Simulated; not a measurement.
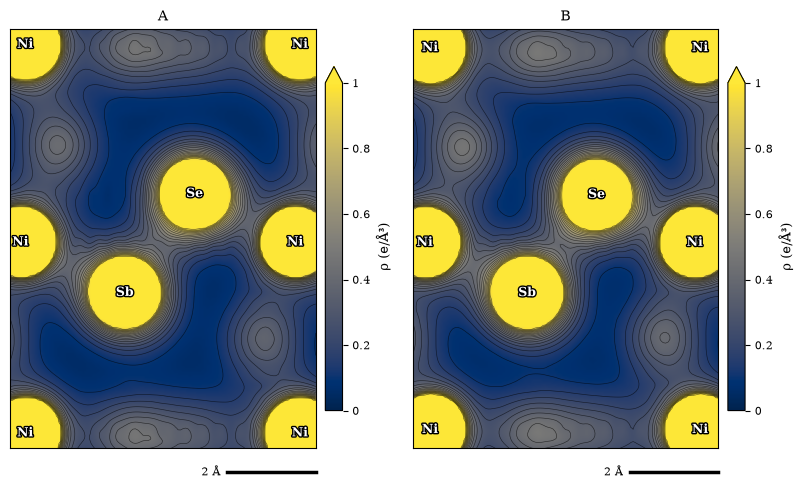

NiSbSe. The valence pseudo-density of two cells that differ in size, on the (011) plane of each (indices in the axes of the calculation cell), at one length scale and on one colour scale: A has 19.8 Å³ an atom and B 18.8.

Method: DFT PBE, scalar-relativistic, plane waves, PAW.

The density is the valence pseudo-density of a PAW calculation; it isn't the true density close to the nuclei.

The larger cell:

```xyz
12
Lattice="6.1928 0.0000 0.0000 0.0000 6.1928 0.0000 0.0000 0.0000 6.1928" Properties=species:S:1:pos:R:3 pbc="T T T"
Ni    6.1389    6.1389    6.1389
Ni    3.1502    0.0538    3.0426
Ni    3.0426    3.1502    0.0538
Ni    0.0538    3.0426    3.1502
Sb    3.9006    3.9006    3.9006
Sb    5.3886    2.2922    0.8042
Sb    0.8042    5.3886    2.2922
Sb    2.2922    0.8042    5.3886
Se    2.3281    2.3281    2.3281
Se    0.7683    3.8647    5.4245
Se    5.4245    0.7683    3.8647
Se    3.8647    5.4245    0.7683
```

The smaller cell: a = 6.087 Å, b = 6.087 Å, c = 6.087 Å, α = 90.00°, β = 90.00°, γ = 90.00°.

> What does the compression do to the bonding and the properties?

From the larger cell to the smaller, Sb–Se goes from 2.72 to 2.70 Å; Ni–Sb goes from 2.61 to 2.57 Å, and the density at its midpoint from 0.4 to 0.42 e/Å³; Ni–Se goes from 2.52 to 2.47 Å, and the density at its midpoint from 0.4 to 0.44 e/Å³; the pressure goes from −2.5 to 2.1 GPa.

Cost: of two timed runs behind this (PBE relaxation; inputs of 12 atoms), the shorter took 2 min of wall time and the longer 2.7 min, on 2 threads of Arm Neoverse V2. Launch command: `dft run input.yaml --threads 2 --pin off --max-ram 5120MiB --backend cpu --events-out ev --progress --plain --runs-dir out`. The hosts were shared with other jobs. The program was a development build.
